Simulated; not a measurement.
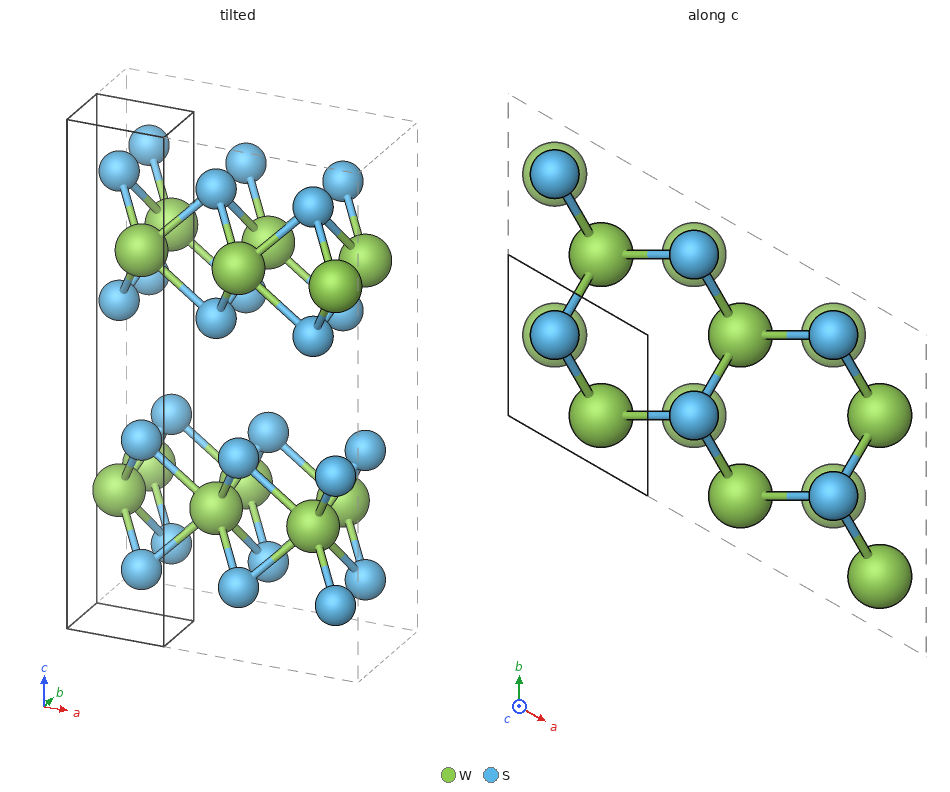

This ball-and-stick model is shown slightly off an axis and along the c axis. Solid lines give the conventional unit cell, repeated here 3×2×1 times.

WS2, space group P6_3/mmc (No. 194), a = 3.16 Å, b = 3.16 Å, c = 12.39 Å, α = 90.00°, β = 90.00°, γ = 120.00°.

The calculation used DFT PBE, scalar-relativistic, plane waves, PAW, with a basis cut at 420 eV, a 12×12×2 sampling of the Brillouin zone, Gaussian smearing of 0.02 eV, no spin polarisation.

What is the electronic character?

Answer. A semiconductor at this level, with a gap of 1.00 eV on the k-mesh (the true edges may lie between mesh points, so the gap can be somewhat smaller).

Its origin is a structure listed in the Materials Project. It was relaxed with DFT PBE, scalar-relativistic, plane waves, PAW under a constraint or pressure on the cell, so some stress remains.

Timing: the run behind this (6 atoms in its input) took 50 s of wall time on one thread of Arm Neoverse V2, with a peak memory of 0.44 GiB. The host was shared, so the time is rough. The program was a development build.
